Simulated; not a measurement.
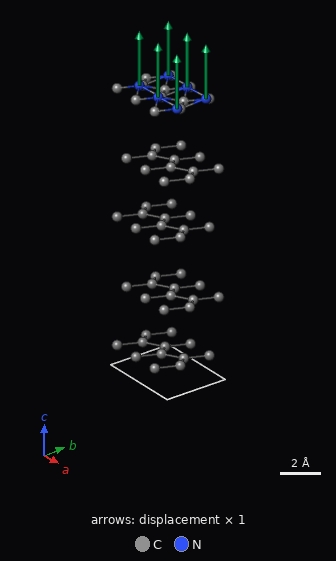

This is a constrained relaxation of a slab of composition C10N (cut from the Fmmm phase). The starting structure is drawn; green arrows show the displacements, at their true length.

A ball-and-stick model of the 3 × 2 repeat of the cell, outlined in the plane, without the vacuum, seen slightly off an axis.

Case: N put at a hollow C-C site. The slab is the (0 0 1) face of C with N on it. 4 atoms are held fixed.

Level of theory: DFT PBE+D3(BJ), scalar-relativistic, plane waves, PAW.

Input
```yaml
crystal:
  lattice:
    - [2.4655379968, 0.0, 0.0]
    - [-1.2327689984, 2.1341461181, 0.0]
    - [0.0, 0.0, 32.5979680033]
  atoms:
    - { symbol: C, position: [0.0833101796, 0.1666203592, 0.2607524494] }
    - { symbol: C, position: [0.4166898204, 0.8333796408, 0.2607524494] }
    - { symbol: C, position: [0.5833101796, 0.1666203592, 0.3650391026] }
    - { symbol: C, position: [0.9166898204, 0.8333796408, 0.3650391026] }
    - { symbol: C, position: [0.0833101796, 0.1666203592, 0.4693232413] }
    - { symbol: C, position: [0.4166898204, 0.8333796408, 0.4693232413] }
    - { symbol: C, position: [0.5833101796, 0.1666203592, 0.5736098945] }
    - { symbol: C, position: [0.9166898204, 0.8333796408, 0.5736098945] }
    - { symbol: C, position: [0.0833101796, 0.1666203592, 0.6778940332] }
    - { symbol: C, position: [0.4166898204, 0.8333796408, 0.6778940332] }
    - { symbol: "N", position: [0.75, 0.5, 0.6895512015] }
basis:
  ecutwfc: 420
kpoints:
  mp_grid: { grid: [12, 12, 1] }
hamiltonian:
  xc: pbe
  dispersion: d3bj
scf:
  occupations: { method: gaussian, width: 0.1 }
output:
  forces: true
  eigenvalues: true
relax:
  adjacent_minimum: "off"
  f_tol: 0.03
  max_steps: 70
  constraints: [{ sites: [0, 1, 2, 3] }]
efield:
  axis: 3
  dipole_correction: true
  ramp_width: 0.04
```

Run as
```bash
dft run input.yaml --threads 1 --pin off --max-ram 2560MiB --backend cpu --events-out ev --progress --plain --runs-dir out
```

### What did the optimiser do to the structure, and how much energy did it gain?

After 18 geometry steps the energy has fallen by 12.024 eV per cell of the calculation. The largest force component goes from 16 to 0.011 eV/Å. The atom that moves furthest is N11 (2.92 Å along the normal (+c)). Largest moves by element: N 2.92 Å, C 0.01 Å. The cell doesn't change. Near-neighbour distances that change, for instance: C10–N11 1.473 → 3.581 Å. Near contacts open: C10–N11 (1.47 → 3.58 Å), C9–N11 (1.47 → 3.58 Å).

Limits of the set-up: the cell has an odd number of electrons but was run without spin polarisation; the periodic images lie only 2.5 Å apart, so the values are limited by the cell's size.

The PBE+D3(BJ) relaxation behind this (11 atoms in its input) needed 6 min (wall time) on one thread of Intel Xeon Platinum 8488C (Sapphire Rapids), with a peak memory of 0.61 GiB. The host was shared with other jobs. The program was a development build.
